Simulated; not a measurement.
# Mending a single-point calculation on Al₃Cu

System: Al₃Cu (Pmm2, 4 atoms in the cell, total charge +10).
Method of the first run: DFT, PBEsol, plane waves, PAW, no spin polarisation.

The structure derives from a Materials Project entry. Some settings of this run were made unusual or wrong on purpose. Text and figures count atoms from 1; the logs count them from 0 in places.

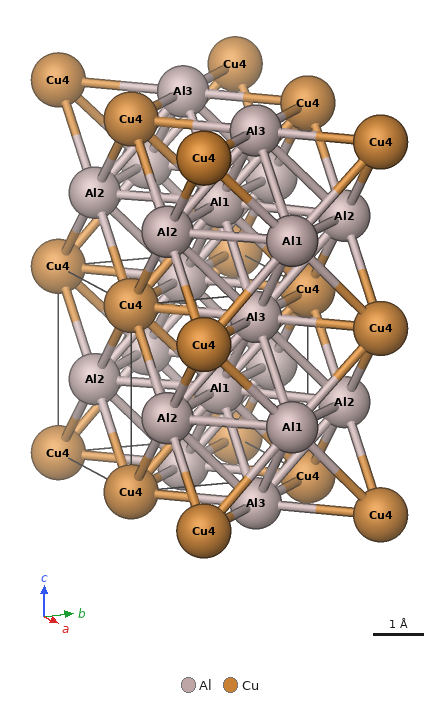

The structure as given in the input (ball-and-stick view of the cell of the calculation, repeated 2 × 1 × 2, seen slightly off an axis; atoms are numbered from 1 in the order of the input). Near neighbours in the crystal (not all of them lie inside the picture): Al has 8 Al at 2.72 to 2.79 Å and 4 Cu at 2.72 to 2.79 Å; Cu has 12 Al at 2.72 to 2.79 Å.

## The input, the first run
```yaml
crystal:
  lattice:
    - [3.892353778, 0.0, 0.0]
    - [0.0, 3.892353778, 0.0]
    - [0.0, 0.0, 3.892353778]
  atoms:
    - { symbol: Al, position: [0.0, 0.5, 0.5128456977] }
    - { symbol: Al, position: [0.5, 0.0, 0.5] }
    - { symbol: Al, position: [0.5, 0.5, 0.0] }
    - { symbol: Cu, position: [0.0, 0.0, 0.0] }
basis:
  ecutwfc: 420
kpoints:
  mp_grid: { grid: [12, 12, 12] }
hamiltonian:
  xc: pbesol
scf:
  occupations: { method: gaussian, width: 0.15 }
  max_iter: 50
output:
  forces: true
  eigenvalues: true
  stress: true
total_charge: 10
```

Command:
```bash
dft run input.yaml --threads 1 --pin off --max-ram 2560MiB --backend cpu --events-out ev --progress --plain --runs-dir out
```

Hardware: 1 thread of AMD EPYC (Zen 5), 32 GiB of memory available, shared host.

## Output, shortened to warnings, some set-up lines, iterations and results (the first run)
```
Basis set: ecut = 420 eV, 1189 PW (Γ), exchange–correlation on 54×54×54 points (8 copies of the dense FFT grid, shifted against one another)
Symmetry: 4 space group operations
k-points: 343 of 1728 (time reversal used)
Initial density: superposition of atomic densities (neutral atoms scaled as one to the charged cell's electrons: chi_scale 0, normalization atom), corrected by the library's trained network
[...]
SCF iter   1: F=—  HF=-8775.343017 eV  |F-HF|=—  |Δ(HF+E_count)|=         —  Δρ=1.33e0  dr2=7.16e2  ethr=1.77e-3  ⟨swp⟩=8.7  Hψ=40523  notcnv=0
SCF iter   2: F=—  HF=-8289.112770 eV  |F-HF|=—  |Δ(HF+E_count)|=    4.86e2  Δρ=4.22e-1  dr2=1.05e2  ethr=1.77e-3  ⟨swp⟩=8.8  Hψ=30258  notcnv=0  defer=36
SCF iter   3: F=—  HF=-8263.491726 eV  |F-HF|=—  |Δ(HF+E_count)|=    2.56e1  Δρ=1.12e0  dr2=6.23e2  ethr=1.77e-3  ⟨swp⟩=9.2  Hψ=35148  notcnv=0  defer=64  recentre
SCF iter   4: F=—  HF=-8315.930024 eV  |F-HF|=—  |Δ(HF+E_count)|=    5.24e1  Δρ=5.61e-1  dr2=1.42e2  ethr=1.77e-3  ⟨swp⟩=9.2  Hψ=29457  notcnv=0  defer=17
SCF iter   5: F=—  HF=-8253.967346 eV  |F-HF|=—  |Δ(HF+E_count)|=    6.20e1  Δρ=7.95e-1  dr2=2.77e2  ethr=1.77e-3  ⟨swp⟩=10.1  Hψ=30337  notcnv=0  defer=65
[... 8 lines ...]
SCF iter  14: F=—  HF=-8238.895202 eV  |F-HF|=—  |Δ(HF+E_count)|=   1.13e-4  Δρ=7.41e-4  dr2=2.45e-4  ethr=3.27e-6  ⟨swp⟩=2.3  Hψ=6302  notcnv=0
SCF iter  15: F=—  HF=-8238.895179 eV  |F-HF|=—  |Δ(HF+E_count)|=   2.21e-5  Δρ=4.27e-4  dr2=9.74e-5  ethr=1.36e-6  ⟨swp⟩=1.1  Hψ=4523  notcnv=0
SCF iter  16: F=—  HF=-8238.895175 eV  |F-HF|=—  |Δ(HF+E_count)|=   4.01e-6  Δρ=8.09e-5  dr2=2.91e-6  ethr=5.41e-7  ⟨swp⟩=1.2  Hψ=4578  notcnv=0
SCF iter  17: F=-8238.895175 eV  HF=-8238.895175 eV  |F-HF|=5.77e-8  |Δ(HF+E_count)|=   1.52e-7  Δρ=1.39e-5  dr2=9.16e-8  ethr=5.56e-10  ⟨swp⟩=7.0  Hψ=32584  notcnv=0
SCF 1 converged in 17 iterations: F = -8238.895175 eV  dr2 = 9.16e-8
SCF converged after 17 iterations
Free energy (F): -8238.895175 eV
Harris-Foulkes:  -8238.895175 eV  (|F-HF|=5.77e-8)
Internal energy: -8238.762620 eV  (E = F + TS)
E sigma→0 (E₀):  -8238.828897 eV
Entropy (-TS):   -0.132556 eV (-33.139 meV/atom)
Fermi energy:    5.123041 eV
--- Per-component energies (eV) ---
  E_band       = -539.670915
  E_kinetic    = 272.872399
  E_local      = -5985.288649  (includes V_loc(G=0)·N_el)
  E_nonlocal   = 355.552855
  E_hartree    = 2655.399578
  E_xc         = -124.254529
  E_vxc        = -96.080342  (∫ρ·V_xc dr)
  E_paw        = -2950.453039  (= ΣΔE_a)
  E_vpaw       = -397.500554  (= ΣTr[D̂ρ^β])
  E_aug_tail   = 0.000264  (compensation charges beyond the density's cutoff)
  E_ewald      = -2462.855119
  E_core_change = 0.263619  (= ΣΔE_core)
  E_smearing   = -0.132556  (= −TS)
  E_closure    = -0.000000  (closes the sum)
  E_deformation_potential = 172.186711  (in the stress; not in F)
  Σ components = -8238.895175   (vs F -8238.895175, Δ=0.00e0)
--- Forces (eV/Å), atoms counted from 1 ---
  atom   1  Al     0.00000000     0.00000000    -0.61359505
  atom   2  Al     0.00000000     0.00000000    -0.06625899
  atom   3  Al     0.00000000     0.00000000     0.45248550
  atom   4  Cu     0.00000000     0.00000000     0.22714027
  max |Σ_I F_I| component: 2.28e-4 eV/Å
--- Stress (GPa, compression-positive) ---
      175.861350       0.000000       0.000000
        0.000000     175.808601       0.000000
        0.000000       0.000000     175.823178
  P = ⅓ Tr σ = 175.8310 GPa (1758.310 kbar)
```

Q: What went wrong, and how is the input to be mended?

A: A setting was made wrong on purpose: a charge that the system can't hold (`total_charge`). So large a charge makes the cell unphysical, and its energy depends on the uniform background. The program still converged; that alone doesn't make its numbers results for the intended system.

A run of the same system that converges differs from this input as follows (lines with − go, lines with + come):
```diff
-  max_iter: 50
-total_charge: 10
```

## Output, shortened to warnings, some set-up lines, iterations and results (the second run)
```
Basis set: ecut = 420 eV, 1189 PW (Γ), exchange–correlation on 54×54×54 points (8 copies of the dense FFT grid, shifted against one another)
Symmetry: 4 space group operations
k-points: 343 of 1728 (time reversal used)
Initial density: superposition of atomic densities (neutral atoms: chi_scale 0, normalization atom), corrected by the library's trained network
[...]
SCF iter   1: F=—  HF=-8162.550737 eV  |F-HF|=—  |Δ(HF+E_count)|=         —  Δρ=4.97e-3  dr2=6.63e-3  ethr=1.77e-3  ⟨swp⟩=5.8  Hψ=32669  notcnv=0
SCF iter   2: F=—  HF=-8162.548794 eV  |F-HF|=—  |Δ(HF+E_count)|=   1.94e-3  Δρ=1.07e-3  dr2=1.43e-3  ethr=2.37e-5  ⟨swp⟩=2.7  Hψ=14063  notcnv=0
SCF iter   3: F=—  HF=-8162.548583 eV  |F-HF|=—  |Δ(HF+E_count)|=   2.11e-4  Δρ=7.66e-4  dr2=5.10e-4  ethr=5.11e-6  ⟨swp⟩=1.0  Hψ=6134  notcnv=0
SCF iter   4: F=—  HF=-8162.548442 eV  |F-HF|=—  |Δ(HF+E_count)|=   1.42e-4  Δρ=9.63e-5  dr2=1.18e-5  ethr=1.82e-6  ⟨swp⟩=2.1  Hψ=9257  notcnv=0
SCF iter   5: F=—  HF=-8162.548418 eV  |F-HF|=—  |Δ(HF+E_count)|=   2.38e-5  Δρ=2.01e-5  dr2=5.85e-7  ethr=4.21e-8  ⟨swp⟩=2.3  Hψ=9202  notcnv=0
SCF iter   6: F=-8162.548418 eV  HF=-8162.548418 eV  |F-HF|=4.17e-9  |Δ(HF+E_count)|=   9.66e-8  Δρ=3.66e-6  dr2=6.84e-9  ethr=3.57e-10  ⟨swp⟩=5.4  Hψ=28061  notcnv=0
SCF 1 converged in 6 iterations: F = -8162.548418 eV  dr2 = 6.84e-9
SCF converged after 6 iterations
Free energy (F): -8162.548418 eV
Harris-Foulkes:  -8162.548418 eV  (|F-HF|=4.17e-9)
Internal energy: -8162.535218 eV  (E = F + TS)
E sigma→0 (E₀):  -8162.541818 eV
Entropy (-TS):   -0.013200 eV (-3.300 meV/atom)
Fermi energy:    10.209822 eV
--- Per-component energies (eV) ---
  E_band       = -447.224361
  E_kinetic    = 370.637078
  E_local      = -6011.369525  (includes V_loc(G=0)·N_el)
  E_nonlocal   = 421.093464
  E_hartree    = 2717.425613
  E_xc         = -208.259558
  E_vxc        = -204.196260  (∫ρ·V_xc dr)
  E_paw        = -2989.471052  (= ΣΔE_a)
  E_vpaw       = -458.244584  (= ΣTr[D̂ρ^β])
  E_aug_tail   = 0.000263  (compensation charges beyond the density's cutoff)
  E_ewald      = -2462.855119
  E_core_change = 0.263619  (= ΣΔE_core)
  E_smearing   = -0.013200  (= −TS)
  E_closure    = -0.000000  (closes the sum)
  Σ components = -8162.548418   (vs F -8162.548418, Δ=0.00e0)
--- Forces (eV/Å), atoms counted from 1 ---
  atom   1  Al     0.00000000     0.00000000    -0.23748601
  atom   2  Al     0.00000000     0.00000000    -0.00561171
  atom   3  Al     0.00000000     0.00000000     0.18849200
  atom   4  Cu     0.00000000     0.00000000     0.05460772
  max |Σ_I F_I| component: 2.01e-6 eV/Å
--- Stress (GPa, compression-positive) ---
        0.059718       0.000000       0.000000
        0.000000       0.015373       0.000000
        0.000000       0.000000       0.056759
  P = ⅓ Tr σ = 0.0439 GPa (0.439 kbar)
```

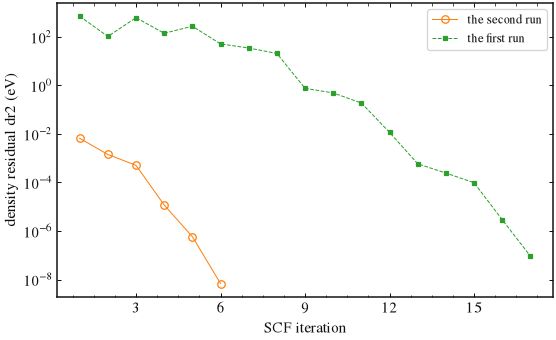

Convergence of the two runs: density residual dr2 against the SCF iteration. The second run takes 6 iterations in all, and the first run takes 17.

## The two runs side by side

```csv
quantity,the first run,the second run
outcome,converged,converged
free energy per atom (eV),−2059.7238,−2040.6371
"energy per atom, smearing taken to zero (eV)",−2059.7072,−2040.6355
gap on the mesh (eV),0.00,0.00
pressure (GPa),175.83,0.04
largest force (eV/Å),0.614,0.237
SCF iterations,17,6
irreducible k-points,343,343
plane waves at Γ,1189,1189
wall time (shared host),28 s,11 s
```

The total energies belong to different systems, so their difference says nothing on which is more stable or more accurate. The pressure goes from 175.83 to 0.04 GPa. The largest force goes from 0.614 to 0.237 eV/Å. A charged cell is computed with a uniform neutralising background, so its energy and pressure depend on the cell and aren't those of a real crystal. The SCF takes 6 iterations against 17. On the same kind of shared host the second run took about 0.38 times as long.
